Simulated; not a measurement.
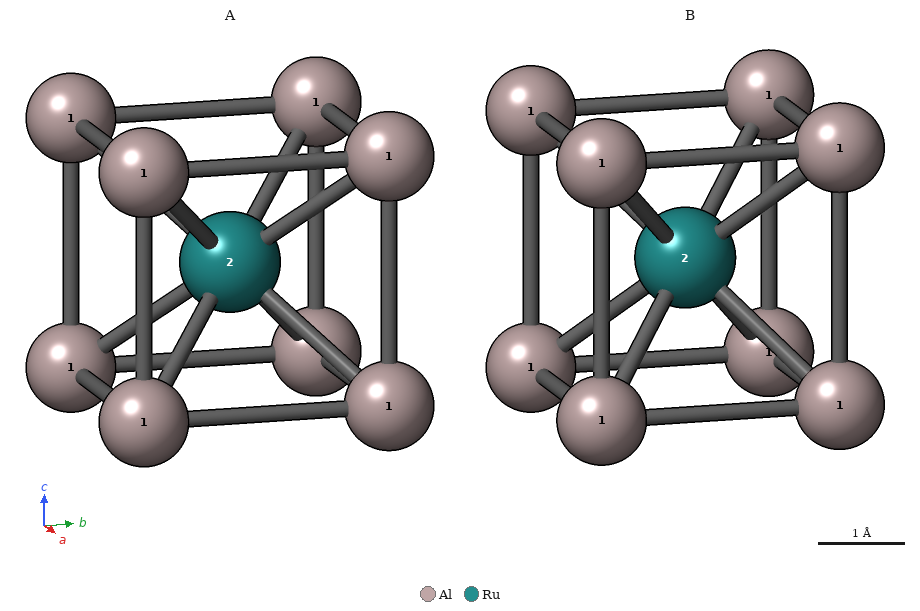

Two geometries of solid AlRu (set up in Pm-3m): one is the relaxed structure, the other was perturbed away from it. Style: ball-and-stick. Shown: the cell of the calculation, slightly off an axis.

All numbers below come from DFT PBE, scalar-relativistic, plane waves, PAW. Settings: plane-wave cutoff 420 eV; k-point mesh 18 × 18 × 18; occupations gaussian; smearing width 0.1 eV; no spin polarisation.

Which is the distorted one, and what does the distortion cost?

Structure B is the perturbed one. Biaxial strain in the a–b plane, −3.0 %, is applied. The c axis and the atoms are relaxed. It costs 26.4 meV per atom. Pressure: −0.1 GPa before, 7.1 GPa after. The principal stresses (compression positive) are 0.0 GPa along c and 10.7 GPa across it. The drawn cell changes as follows: a = b 3.004 → 2.914 Å (−3.0 %), c 3.004 → 3.095 Å (+3.0 %); the volume changes by −3.1 %. No atom moves by more than 0.005 Å relative to the cell. Some distances before and after: Al–Al 3.004 → 2.914 to 3.095 Å, Ru–Ru 3.004 → 2.914 to 3.095 Å, Al–Ru 2.602 → 2.577 Å. The space group (tolerance 0.01 Å) goes from Pm-3m (No. 221) to P4/mmm (No. 123).

Wall-clock times with 2 atoms in the input, where recorded: PBE single point, 3.9 s; PBE cell relaxation, 42 s. They ran on one thread of Arm Neoverse V2. The times give a sense of scale, and aren't a controlled comparison. The hosts were shared, so the times are rough. The program was a development build.
